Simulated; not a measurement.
# ZrO2: interstitial Li, part 2 of 3

Aim: put interstitial Li into a supercell of ZrO2 (P2_1/c host), relax it, and see where its spin, its levels and any extra charge sit.

DFT PBE, scalar-relativistic, plane waves, PAW. Earlier steps stand in the parts before.

## Step 4: The neutral defect

input.yaml

```yaml
crystal:
  lattice:
    - [4.300938, -5.2023, 5.255159]
    - [-4.300938, -5.2023, -5.255159]
    - [5.996462, 5.2023, -5.255159]
  atoms:
    - { symbol: Zr, position: [0.1243099379, 0.8752816198, 0.0374504668] }
    - { symbol: Zr, position: [0.1226133588, 0.3820362132, 0.5402095139] }
    - { symbol: Zr, position: [0.6197290743, 0.3697395766, 0.0353392701] }
    - { symbol: Zr, position: [0.6200580235, 0.8753271582, 0.5342723733] }
    - { symbol: Zr, position: [0.5830998265, 0.5777915523, 0.6987177708] }
    - { symbol: Zr, position: [0.5949303886, 0.0820159851, 0.215362225] }
    - { symbol: Zr, position: [0.0958902711, 0.0870643314, 0.7236600474] }
    - { symbol: Zr, position: [0.0941151001, 0.5847114163, 0.2171446775] }
    - { symbol: Zr, position: [0.3880223412, 0.1261648289, 0.4665162846] }
    - { symbol: Zr, position: [0.3857454355, 0.6271997801, 0.9669507962] }
    - { symbol: Zr, position: [0.8867146334, 0.6275206694, 0.4652641331] }
    - { symbol: Zr, position: [0.8850580251, 0.123263041, 0.968303356] }
    - { symbol: Zr, position: [0.9117109937, 0.4167203438, 0.785585338] }
    - { symbol: Zr, position: [0.9294126327, 0.9364536264, 0.3102291308], spin: 0.2 }
    - { symbol: Zr, position: [0.4128070465, 0.9164123908, 0.783299002] }
    - { symbol: Zr, position: [0.4108177233, 0.4146133516, 0.2800926375] }
    - { symbol: O, position: [0.3502820488, 0.8795871747, 0.9847750242] }
    - { symbol: O, position: [0.3408056458, 0.3775385447, 0.4754213741] }
    - { symbol: O, position: [0.8456698037, 0.3812504331, 0.9833207668] }
    - { symbol: O, position: [0.8500639834, 0.8850241103, 0.4888693857] }
    - { symbol: O, position: [0.1563066029, 0.8662344304, 0.2739074448], spin: 0.2 }
    - { symbol: O, position: [0.149977793, 0.3648699687, 0.771148361] }
    - { symbol: O, position: [0.6518838607, 0.3605325316, 0.2670212252] }
    - { symbol: O, position: [0.6503151595, 0.859032205, 0.7654619779] }
    - { symbol: O, position: [0.1703945903, 0.1314665879, 0.5317581717] }
    - { symbol: O, position: [0.1577496911, 0.6216980415, 0.0184607308] }
    - { symbol: O, position: [0.6576106054, 0.6184435364, 0.5129927348] }
    - { symbol: O, position: [0.6598402269, 0.1170557394, 0.0180991494] }
    - { symbol: O, position: [0.3566114175, 0.1376415524, 0.2325833289] }
    - { symbol: O, position: [0.3543537765, 0.6385496919, 0.7307449166] }
    - { symbol: O, position: [0.8523124029, 0.6454248727, 0.2242470515] }
    - { symbol: O, position: [0.8570316923, 0.1402320394, 0.738371676] }
    - { symbol: O, position: [0.8635288004, 0.6605846158, 0.8703578752], spin: 0.2 }
    - { symbol: O, position: [0.8735344042, 0.1666328242, 0.3707096561] }
    - { symbol: O, position: [0.3710610749, 0.1601935218, 0.8696275152] }
    - { symbol: O, position: [0.3696839983, 0.660311021, 0.3656562322] }
    - { symbol: O, position: [0.5490234331, 0.5026947453, 0.8824435407] }
    - { symbol: O, position: [0.5514023975, 0.0017071012, 0.3848779287] }
    - { symbol: O, position: [0.0498982257, 0.0003483234, 0.8886551968] }
    - { symbol: O, position: [0.0459058135, 0.504514942, 0.3848199663] }
    - { symbol: O, position: [0.6364743426, 0.3407099466, 0.6301513807] }
    - { symbol: O, position: [0.6441777378, 0.8369269015, 0.135907445] }
    - { symbol: O, position: [0.1373263113, 0.8424575008, 0.6351589794] }
    - { symbol: O, position: [0.1337864784, 0.3375478788, 0.1344845598] }
    - { symbol: O, position: [0.9595303552, 0.5065714613, 0.6206258805] }
    - { symbol: O, position: [0.9493568027, 0.9853132096, 0.1132410495], spin: 0.2 }
    - { symbol: O, position: [0.4602700429, 1.0010571739, 0.6169466483] }
    - { symbol: O, position: [0.4561791873, 0.4971111528, 0.1135492204] }
    - { symbol: Li, position: [0.7685147775, 0.6979010732, 0.0215949856], spin: 0.2 }
magnetization:
  spin_polarized: true
basis:
  ecutwfc: 420
  fft_grid_basis: typed
kpoints:
  mp_grid: { grid: [2, 2, 2] }
hamiltonian:
  xc: pbe
  pseudopotentials: { kind: paw }
scf:
  occupations: { method: gaussian, width: 0.05 }
output:
  forces: true
  stress: false
  eigenvalues: true
  bader: true
  write_density: true
  volumetric_format: npy
  populations: true
```

Run with:

```
$ dft run input.yaml --threads 4 --pin off --max-ram 10240MiB --backend cpu --events-out ev --progress --plain --runs-dir out
```

Output:

```text
Warning: RAYON_NUM_THREADS=4 ignored (pool sized by the plan → 4); use --threads N
Engine: dft, x86_64-unknown-linux-gnu
Pseudopotentials: kind: paw
Pseudopotential: Zr, paw, valence charge 12, recommended cutoff 420 eV (normal), Zr.paw
Pseudopotential: O, paw, valence charge 6, recommended cutoff 420 eV (normal), O.paw
Pseudopotential: Li, paw, valence charge 3, recommended cutoff 420 eV (normal), Li.paw
Functional definition: PBE
  parameter kappa = 0.804
  parameter beta = 0.06672455060314922
  exchange = pbe_x(kappa = kappa, mu = beta*pi^2/3)
  correlation = pbe_c(beta = beta)
Crystal: 49 atoms, lattice volume = 563.039 Å³
Basis set: ecut = 420 eV, 11017 PW (Γ), exchange–correlation on 120×120×128 points (8 copies of the dense FFT grid, shifted against one another)
Bands: 243, of which v1, the nominal top of the filled ones, is band 194 counted from 1 (193 counted from 0)
Symmetry: 1 space group operations
Space group: P1 (ITA 1), of the structure as read, at distance tolerance 8.3e-5 Å
Magnetic group: BNS 1.1 (UNI 1), of the structure as read, at distance tolerance 8.3e-5 Å
k-points: 8
Non-local potential: Zr, projectors of the file, l = 0: 3, l = 1: 2, l = 2: 2, l = 3: 2
Non-local potential: O, projectors of the file, l = 0: 2, l = 1: 2, l = 2: 1
Non-local potential: Li, projectors of the file, l = 0: 3, l = 1: 2, l = 2: 1
PAW form: soft (Blöchl's): semilocal exchange-correlation on the pseudo side does not see the compensation charge
PAW one-centre angular grid: Zr, 590 points (default); XC on 64 Gauss nodes
PAW one-centre angular grid: O, 110 points (default); XC on 64 Gauss nodes
PAW one-centre angular grid: Li, 110 points (default); XC on 64 Gauss nodes
Initial density: superposition of atomic densities (chi_scale 0.1, normalization cell, long waves kept (reshape's long-wave potential 0.04 eV rms))
Starting moments: Σ|m| = 1 μB on 5 of 49 sites
Initial wavefunctions: pseudopotential atomic-orbital guess
Functional: x = pbe(κ = 0.804, μ = 0.2195149727645171), c = pbe(β = 0.06672455060314922)
SCF iter   1: F=—  HF=-85383.490356 eV  |F-HF|=—  |Δ(HF+E_count)|=         —  Δρ=2.83e-2 (↑2.83e-2 ↓2.77e-2)  dr2=1.84e1  dr2_m=9.41e-2  M=0.099 μB ∫|m|=0.186 μB  β_m=0.30  ethr=3.10e-3  ⟨swp⟩=4.8  Hψ=14399  notcnv=0  defer=242
Mixer restart at iter 1: flushing history
preconditioner: auto → Kerker (q_TF=auto, 2.563 Å⁻¹)  [metal: Δε(μ)=0.018 eV  Ē_g=11.331 eV  σ=0.050 eV  W_gap=0.19  n_scr=160 (ndim 8)  ℏωp=25.1 eV  f_vac=0.000  D(μ)=11.06/eV (n_scr^D=58)]
spin=Collinear: Kerker preconditioning applied to the charge; magnetization (m = ρ↑ − ρ↓) channel mixes plain (no charge-response kernel on spin).
SCF iter   2: F=—  HF=-85384.127925 eV  |F-HF|=—  |Δ(HF+E_count)|=   6.38e-1  Δρ=2.08e-2 (↑2.04e-2 ↓2.08e-2)  dr2=1.02e1  dr2_m=4.95e-2  M=0.097 μB ∫|m|=0.162 μB  β_m=0.62  ethr=3.10e-3  ⟨swp⟩=2.0  Hψ=4606  notcnv=0  defer=429
[... 4 lines left out ...]
spin=Collinear: Resta preconditioning applied to the charge; magnetization (m = ρ↑ − ρ↓) channel mixes plain (no charge-response kernel on spin).
[... 6 lines left out ...]
SCF iter  12: F=—  HF=-85388.056539 eV  |F-HF|=—  |Δ(HF+E_count)|=   7.96e-8  Δρ=4.37e-6 (↑4.37e-6 ↓4.37e-6)  dr2=4.28e-7  dr2_m=7.68e-11  M=0.000 μB ∫|m|=0.000 μB  β_m=0.81  ethr=1.13e-9  ⟨swp⟩=2.0  Hψ=5859  notcnv=0  defer=658
SCF iter  13: F=—  HF=-85388.056539 eV  |F-HF|=—  |Δ(HF+E_count)|=   2.05e-7  Δρ=1.85e-6 (↑1.85e-6 ↓1.83e-6)  dr2=6.70e-8  dr2_m=1.32e-11  M=0.000 μB ∫|m|=0.000 μB  β_m=0.78  ethr=1.11e-10  ⟨swp⟩=2.0  Hψ=6076  notcnv=0  defer=658
SCF iter  14: F=-85388.056539 eV  HF=-85388.056539 eV  |F-HF|=3.55e-9  |Δ(HF+E_count)|=   3.33e-8  Δρ=6.98e-7 (↑6.93e-7 ↓6.98e-7)  dr2=1.33e-8  dr2_m=2.36e-12  M=0.000 μB ∫|m|=0.000 μB  ethr=1.73e-11  ⟨swp⟩=9.3  Hψ=16387  notcnv=0
SCF 1 converged in 14 iterations: F = -85388.056539 eV  dr2 = 1.33e-8
WARN: the starting moments were not kept: the SCF closed with an absolute magnetisation of 1.5e-5 μB, where they sum to 1 μB in size (5 sites). That is at most 0.1 of that sum. Measured as dr2_m measures the in/out step, that magnetisation stands 3.4e-12 eV from none, at or under the dr2_threshold of 1.0e-7 eV: it is no larger than a step whose dr2_m would equal this threshold. The system may hold no moment; this SCF shows only that its start led to no more than that. To try another start: raise the starting moments (crystal.atoms[].spin, magnetization.per_species, magnetization.initial_magnetization, or on a non-collinear deck that types none of these the spinor_matrix: blocks that start its atoms; where the total moment is fixed, keep their sum and leave initial_magnetization as it is; typed ones take the place of any that the run laid by itself, positive ones on a crystal's lanthanoids without a Hubbard term where scf.initial_density.shell_occupations: [] is typed) or, if the notice of its spin-set hold's release reads "site moments contracting" or "site moments show no strong build", lengthen the hold (scf.mixing.spin_hold: { on: { confirm: 4 } }). Each may lead to a state that holds a moment. A second SCF, from the converged charge density, with the starting moments and any scf.initial_density.shell_occupations laid on it anew, would have followed, and was not run: the deck does not ask for one (magnetization.retry_lost_moments is false, the default). To let it run, set magnetization.retry_lost_moments: true and run the deck again, where that key's refused combinations let it; where memory then withholds it, that run's warning says so.
SCF converged after 14 iterations
Magnetization: 0.0000 μB (193.5000 up, 193.5000 down)
Absolute magnetization: 0.0000 μB (∫|ρ↑−ρ↓|, with the PAW one-centre terms)
Spin contamination: 0.0000 ħ² per cell (⟨S²⟩ above its minimum at these occupations)
Per-site moments (μB) at R_I (Å): [(2.170874948577095e-7, 0.8464514501886726), (3.1661994620278737e-7, 0.8466713811704543), (4.335098725350373e-7, 0.836083493245103), (2.198158008168563e-7, 0.8480894680467048), (5.70901792104579e-7, 0.8767771105750176), (2.5987244143617906e-7, 0.8449164807055861), (2.9443057847012245e-7, 0.8434836445291479), (2.454380049985858e-7, 0.8441160355080878), (1.4657288817074905e-7, 0.841383558529127), (3.0682785755534964e-7, 0.8518358039650485), (4.518375494745359e-7, 0.8491152676381136), (1.901308502654522e-7, 0.8427591993915614), (2.793231341266894e-7, 0.8518648507828729), (3.8906633903017034e-7, 0.8649373868945425), (3.0943503571378687e-7, 0.8465069253614432), (1.9475973348304337e-7, 0.8403321897426771), (1.6767757169003584e-8, 0.8896766110474502), (-1.4519026286305501e-8, 0.8768025091913164), (-1.0700495009523528e-8, 0.8848004265827039), (-3.8944919027166636e-8, 0.885263793192777), (2.7036553240898465e-8, 0.8940123797012716), (-1.6789429386274397e-8, 0.8923075830314696), (-2.586493401378012e-9, 0.8881222729745358), (-3.032034538574359e-8, 0.8842899971830939), (5.911041110365411e-9, 0.8677207062560138), (-2.858351531617506e-9, 0.8934952324086569), (-4.0404338045877855e-9, 0.8874029927836454), (-1.973486747777813e-8, 0.879868606563344), (-3.281607093506015e-9, 0.8893515700098581), (-2.6516414262055937e-8, 0.8863378002004343), (-1.0218776435109266e-7, 0.8414196044965372), (-1.3983006778676438e-8, 0.8876840484640325), (-1.5335015745401083e-8, 0.7734990841716248), (-1.1256071097004838e-7, 0.8466713811704543), (-1.0874081937918557e-7, 0.836083493245103), (-4.3398210007285387e-8, 0.8480894680467048), (-1.7004822681006323e-7, 0.7494226968047278), (-4.762616824801695e-8, 0.8449164807055861), (-3.425526166782268e-8, 0.8434836445291479), (-1.0248997853720325e-7, 0.8441160355080878), (-6.042097149202426e-8, 0.841383558529127), (-1.1579907168549496e-7, 0.8570647844037143), (-9.951227854010495e-8, 0.8491152676381136), (-5.16181314817233e-8, 0.8427591993915614), (-1.0152617549362521e-7, 0.8518648507828729), (-1.548500652581776e-8, 0.8649373868945425), (-5.0734127397535465e-8, 0.8465069253614432), (-6.14249493381545e-8, 0.8403321897426771), (1.8611134925382638e-8, 0.7494226968047278)]
Free energy (F): -85388.056539 eV
Harris-Foulkes:  -85388.056539 eV  (|F-HF|=3.55e-9)
Internal energy: -85388.043253 eV  (E = F + TS)
E sigma→0 (E₀):  -85388.049896 eV
Entropy (-TS):   -0.013285 eV (-0.271 meV/atom)
Fermi energy:    14.451099 eV
--- Per-component energies (eV) ---
  E_band       = -1455.193845
  E_kinetic    = 11037.324160
  E_local      = -20162.340014  (includes V_loc(G=0)·N_el)
  E_nonlocal   = 2713.813109
  E_hartree    = 6756.190321
  E_xc         = -5002.878075
  E_vxc        = -6139.853795  (∫ρ·V_xc dr)
  E_paw        = -52326.536543  (= ΣΔE_a)
  E_vpaw       = -2416.598933  (= ΣTr[D̂ρ^β])
  E_aug_tail   = 0.079929  (compensation charges beyond the density's cutoff)
  E_ewald      = -28403.696142
  E_smearing   = -0.013285  (= −TS)
  E_closure    = 0.000000  (closes the sum)
  Σ components = -85388.056539   (vs F -85388.056539, Δ=0.00e0)
--- Forces (eV/Å), atoms counted from 1 ---
  atom   1  Zr     0.00611044    -0.00024701     0.00447996
  atom   2  Zr     0.00124309     0.00026410    -0.00328121
  atom   3  Zr    -0.00352438    -0.00646878     0.00558791
  atom   4  Zr    -0.00791243    -0.00246341    -0.00085938
  atom   5  Zr     0.00157657    -0.00291840    -0.00542509
  atom   6  Zr     0.00044256     0.00400900     0.00325400
  atom   7  Zr    -0.00182312    -0.00011058     0.00186045
  atom   8  Zr    -0.00594773    -0.00173549    -0.00716314
  atom   9  Zr    -0.00625350     0.00690320     0.00797284
  atom  10  Zr    -0.00357860    -0.00026066    -0.00657862
  atom  11  Zr    -0.00096487    -0.00518400     0.00552765
  atom  12  Zr     0.00566318    -0.00144751    -0.00127554
  atom  13  Zr     0.00580889    -0.00193712    -0.00392395
  atom  14  Zr    -0.00249247     0.00534568     0.01280808
  atom  15  Zr    -0.00383513     0.00609714    -0.00021844
  atom  16  Zr     0.00200149     0.00207513     0.00299064
  atom  17  O      0.00242832     0.00056904     0.00027967
  atom  18  O     -0.00083385    -0.00117733     0.00137989
  atom  19  O      0.00038776     0.00123873     0.00181352
  atom  20  O      0.00300468    -0.00327475    -0.00513107
  atom  21  O     -0.00172172    -0.00000722     0.00141163
  atom  22  O     -0.00234122     0.00073823     0.00031437
  atom  23  O     -0.00440926    -0.00017081     0.00054896
  atom  24  O      0.00259295    -0.00023775    -0.00018864
  atom  25  O      0.00511270    -0.00287819    -0.00716694
  atom  26  O     -0.00439762     0.00447575    -0.00025099
  atom  27  O     -0.00028464     0.00506657    -0.00346349
  atom  28  O      0.00159465     0.00007727     0.00277147
  atom  29  O      0.00256783    -0.00424942    -0.00226123
  atom  30  O     -0.00236482    -0.00532265    -0.00407041
  atom  31  O      0.00441166     0.01081880    -0.00231068
  atom  32  O      0.00191093     0.00440598     0.00287859
  atom  33  O      0.00394387     0.00826670    -0.00637069
  atom  34  O      0.00043472    -0.00267274     0.00154907
  atom  35  O      0.00459232    -0.00244416    -0.00061526
  atom  36  O      0.00147703     0.00151701     0.00131700
  atom  37  O     -0.00644512     0.01172161     0.00935174
  atom  38  O     -0.00322657     0.00057226    -0.00103530
  atom  39  O     -0.00351806    -0.00154541    -0.00164186
  atom  40  O      0.00623846     0.00373492     0.00381070
  atom  41  O     -0.00335668    -0.00010864    -0.00372374
  atom  42  O     -0.00169813    -0.00188941    -0.00477482
  atom  43  O      0.00496660    -0.00068958    -0.00352453
  atom  44  O     -0.00155650    -0.00082711     0.00180755
  atom  45  O      0.00112522    -0.00332325     0.00196053
  atom  46  O     -0.00359497    -0.00533900    -0.00189356
  atom  47  O      0.00060810    -0.00223591     0.00150071
  atom  48  O      0.00336907     0.00096207     0.00164166
  atom  49  Li     0.00247384    -0.01769489    -0.00167489
  max |Σ_I F_I| component: 5.51e-6 eV/Å
--- Band table (eV; the first three rows and the last of 16) ---
[... 4 lines left out ...]
--- Löwdin populations: 49 sites ---
  site symbol       q [e]    m [muB]
     0     Zr     10.5822     0.0000
     1     Zr     10.5951     0.0000
     2     Zr     10.6162     0.0000
     3     Zr     10.5829     0.0000
     4     Zr     10.6314     0.0000
     5     Zr     10.5775     0.0000
     6     Zr     10.5898     0.0000
     7     Zr     10.5912     0.0000
     8     Zr     10.5866     0.0000
     9     Zr     10.5889     0.0000
    10     Zr     10.5932     0.0000
    11     Zr     10.5726     0.0000
    12     Zr     10.5704     0.0000
    13     Zr     10.6807     0.0000
    14     Zr     10.5903     0.0000
    15     Zr     10.5817     0.0000
    16      O      6.6855     0.0000
    17      O      6.6801    -0.0000
    18      O      6.6954    -0.0000
    19      O      6.6760    -0.0000
    20      O      6.6908     0.0000
    21      O      6.6876    -0.0000
    22      O      6.6866    -0.0000
    23      O      6.6880    -0.0000
    24      O      6.6736     0.0000
    25      O      6.6868    -0.0000
    26      O      6.6784    -0.0000
    27      O      6.6828    -0.0000
    28      O      6.6886    -0.0000
    29      O      6.6804    -0.0000
    30      O      6.7454    -0.0000
    31      O      6.6897    -0.0000
    32      O      6.7308    -0.0000
    33      O      6.6328    -0.0000
    34      O      6.6290    -0.0000
    35      O      6.6449    -0.0000
    36      O      6.7379    -0.0000
    37      O      6.6408    -0.0000
    38      O      6.6365    -0.0000
    39      O      6.6381    -0.0000
    40      O      6.6387    -0.0000
    41      O      6.7007    -0.0000
    42      O      6.6422    -0.0000
    43      O      6.6433    -0.0000
    44      O      6.6423    -0.0000
    45      O      6.6838    -0.0000
    46      O      6.6391    -0.0000
    47      O      6.6382    -0.0000
    48     Li      2.2835     0.0000
  spilling = 0.004266 (of n_electrons = 387.000000)
--- Bader charges: 49 sites ---
  site symbol  charge [e]  shift [e]    m [muB]
     0     Zr      2.5694     0.0001     0.0000
     1     Zr      2.5619     0.0001     0.0000
     2     Zr      2.5408     0.0001     0.0000
     3     Zr      2.5724     0.0002     0.0000
     4     Zr      2.5276     0.0000     0.0000
     5     Zr      2.5728     0.0001     0.0000
     6     Zr      2.5640     0.0002     0.0000
     7     Zr      2.5627     0.0002     0.0000
     8     Zr      2.5731     0.0002     0.0000
     9     Zr      2.5615     0.0000     0.0000
    10     Zr      2.5553     0.0001     0.0000
    11     Zr      2.5764     0.0001     0.0000
    12     Zr      2.5776     0.0001     0.0000
    13     Zr      2.4991     0.0001     0.0000
    14     Zr      2.5620     0.0002     0.0000
    15     Zr      2.5740     0.0002     0.0000
    16      O     -1.3268     0.0003     0.0000
    17      O     -1.3235     0.0002     0.0000
    18      O     -1.3313     0.0003     0.0000
    19      O     -1.3269     0.0002     0.0000
    20      O     -1.3299     0.0003     0.0000
    21      O     -1.3237     0.0003     0.0000
    22      O     -1.3240     0.0003     0.0000
    23      O     -1.3274     0.0003     0.0000
    24      O     -1.3227     0.0002     0.0000
    25      O     -1.3265     0.0003     0.0000
    26      O     -1.3229     0.0002     0.0000
    27      O     -1.3265     0.0002     0.0000
    28      O     -1.3234     0.0003     0.0000
    29      O     -1.3278     0.0002     0.0000
    30      O     -1.3711     0.0003     0.0000
    31      O     -1.3225     0.0003     0.0000
    32      O     -1.3333     0.0005     0.0000
    33      O     -1.2758     0.0005     0.0000
    34      O     -1.2671     0.0006     0.0000
    35      O     -1.2735     0.0004     0.0000
    36      O     -1.3384     0.0005     0.0000
    37      O     -1.2722     0.0005     0.0000
    38      O     -1.2699     0.0005     0.0000
    39      O     -1.2748     0.0005     0.0000
    40      O     -1.2723     0.0005     0.0000
    41      O     -1.3125     0.0003     0.0000
    42      O     -1.2721     0.0004     0.0000
    43      O     -1.2734     0.0005     0.0000
    44      O     -1.2699     0.0004     0.0000
    45      O     -1.3053     0.0003     0.0000
    46      O     -1.2710     0.0005     0.0000
    47      O     -1.2717     0.0005     0.0000
    48     Li      0.8599     0.0013     0.0000
  estimated error of the sums over rays = 5.7e-4 e
```

It took 97 s on 4 threads of AMD EPYC 9R45 (Zen 5), shared host; peak memory 3.8 GiB.

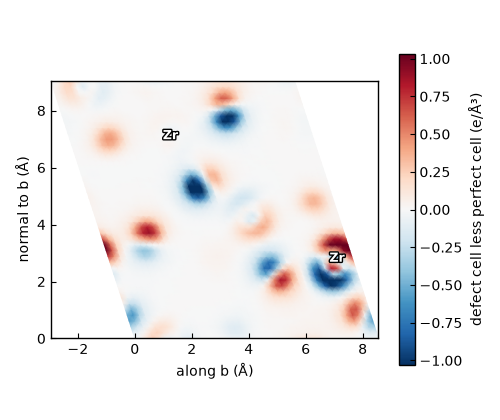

Density of the defect cell less that of the perfect one in a lattice plane of the grid's cell (edges 8.55 and 9.52 Å, at 0.912 of the third edge), which holds Zr; moved atoms show as pairs of gain and loss.

(Continued in part 3 of 3.)
